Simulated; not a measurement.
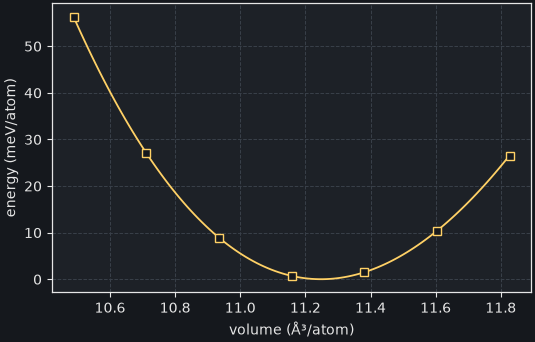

The figure shows the energy against volume for NbC, space group Fm-3m (No. 225).

The given structure:
```cif
data_structure
_symmetry_space_group_name_H-M 'P 1'
_symmetry_Int_Tables_number 1
_cell_length_a 3.1601
_cell_length_b 3.1601
_cell_length_c 3.1601
_cell_angle_alpha 60.000
_cell_angle_beta 60.000
_cell_angle_gamma 60.000
_cell_volume 22.32
loop_
_atom_site_label
_atom_site_type_symbol
_atom_site_fract_x
_atom_site_fract_y
_atom_site_fract_z
_atom_site_occupancy
Nb1 Nb 0.00000 0.00000 0.00000 1
C1 C 0.50000 0.50000 0.50000 1
```

Calculation: all-electron LAPW DFT, no spin polarisation; energies at scaled volumes of the given cell, shape and fractions fixed, counted from the fit's minimum, third-order Birch-Murnaghan fit. Level: r2SCAN.

| setting | value |
| --- | --- |
| k mesh | 10×10×10 |
| occupations | Fermi–Dirac |
| smearing width | 0.05 eV |
| potentials | all electron LAPW, scalar relativistic |
| program settings | basis error eV/atom 0.001 |

This calculation gives: equilibrium volume 11.25 Å³/atom and bulk modulus 312 GPa.

Now Nb is replaced by Ti on all its sites, which gives TiC in the same structure. The second calculation uses k mesh 11×11×11. Predict the effect.

The equilibrium volume falls from 11.25 to 10.13 Å³/atom (−10 %) and the bulk modulus falls from 312 to 263 GPa (−16 %).

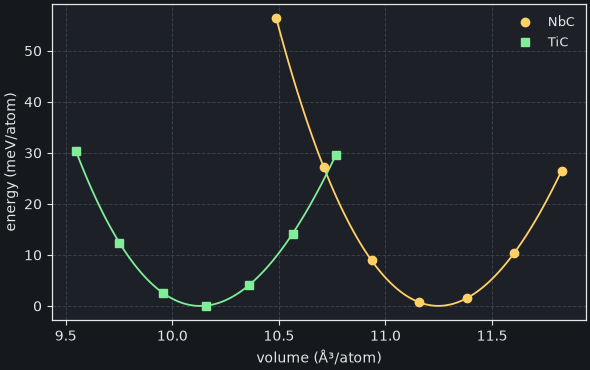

The two results together.

V0 and the bulk modulus come from third-order Birch–Murnaghan fits.

Of two timed runs behind this (r2SCAN equation of state; inputs of 2 atoms), the shorter needed 59 s of wall time and the longer 78 s, on one thread of Arm Neoverse V1 or Arm Neoverse V2. The hosts were shared with other jobs. The program was a development build.
